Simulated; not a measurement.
Cell and atoms:

```cif
data_structure
_symmetry_space_group_name_H-M 'P 1'
_symmetry_Int_Tables_number 1
_cell_length_a 3.4247
_cell_length_b 3.4247
_cell_length_c 6.4120
_cell_angle_alpha 90.000
_cell_angle_beta 90.000
_cell_angle_gamma 120.000
_cell_volume 65.13
loop_
_atom_site_label
_atom_site_type_symbol
_atom_site_fract_x
_atom_site_fract_y
_atom_site_fract_z
_atom_site_occupancy
Zr1 Zr 0.66667 0.33333 0.27930 1
Zr2 Zr 0.33333 0.66667 0.72070 1
S1 S 0.00000 0.00000 0.00000 1
N1 N 0.66667 0.33333 0.62870 1
N2 N 0.33333 0.66667 0.37130 1
```

### Interpret the file: composition, symmetry and coordination.

Its composition is Zr₂SN₂. The symmetry is that of P-3m1 (No. 164), on a primitive hexagonal lattice. Counting shared atoms by their share gives 2 Zr, 1 S, 2 N, or 5 atoms. Zr bonds to four N and three S (2.06 to 2.24 Å to N, 2.67 Å to S). Each S is bonded to six Zr in a distorted octahedral arrangement at 2.67 Å. The neighbours of N are four Zr in a distorted tetrahedral arrangement at 2.06 to 2.24 Å. Some metal-metal contacts may not be counted. The bonds build a three-dimensional framework.

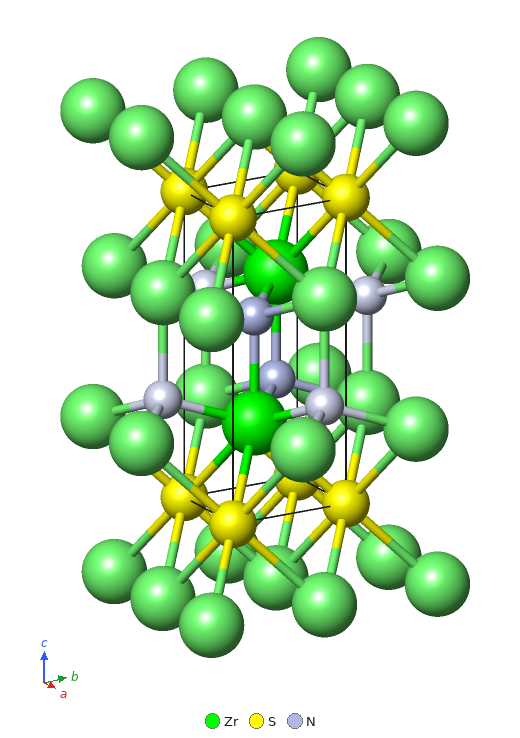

The figure gives a ball-and-stick picture of the atoms, viewed slightly off an axis. The conventional unit cell is drawn as a box. Neighbours across the faces are drawn wherever a bond reaches them, in fainter colours.

Origin of the cell: a structure as deposited in the Crystallography Open Database. The cell was then strained or its atoms displaced on purpose. It went into a calculation with the program.

At this level of theory the cell isn't at rest (compressed, at 13 GPa and forces up to 1.9 eV/Å), so its distances can differ from those at equilibrium, the more so the softer the solid.

The LDA single point behind this (5 atoms in its input) took 2.8 s of wall time on one thread (processor not recorded). The program was a development build.
